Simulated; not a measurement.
Given this structure:

```
CELL_PARAMETERS angstrom
2.82336 0.00000 0.00000
-1.41168 2.44510 0.00000
0.00000 0.00000 2.86568
ATOMIC_POSITIONS crystal
W 0.33333 0.66667 0.50000
N 0.00000 0.00000 0.00000
```

> Say what kind of structure these coordinates give.

The material is WN. Space group P-6m2 (No. 187), lattice primitive hexagonal. The structure type is tungsten carbide (WC) type. Counting shared atoms by their share gives 1 W, 1 N, or 2 atoms. W is coordinated by eight W and six N (2.82 to 2.87 Å to W, 2.17 Å to N). About every N there are six W in a trigonal prismatic arrangement at 2.17 Å. The bonds build a three-dimensional framework.

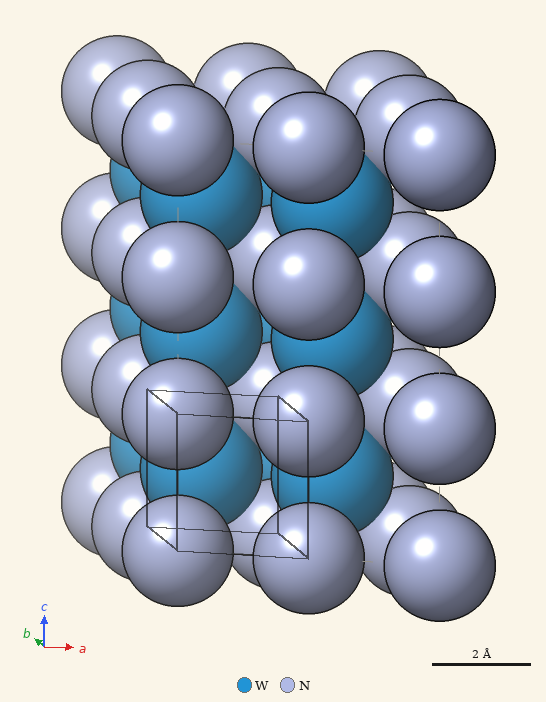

Space-filling drawing of the structure, looking slightly off an axis. The picture spans 2×2×3 cells, one conventional unit cell being drawn with solid lines.

Origin of the cell: a structure as deposited in the Crystallography Open Database. The geometry comes from a coarse first relaxation with DFT LDA, scalar-relativistic, plane waves, PAW.

The LDA cell relaxation behind this (2 atoms in its input) took 24 s on one thread (processor not recorded). Command: `dft run input.yaml --threads 1 --pin off --max-ram 1228MiB --backend cpu --events-out ev --progress --plain --runs-dir out`. The program was a development build.
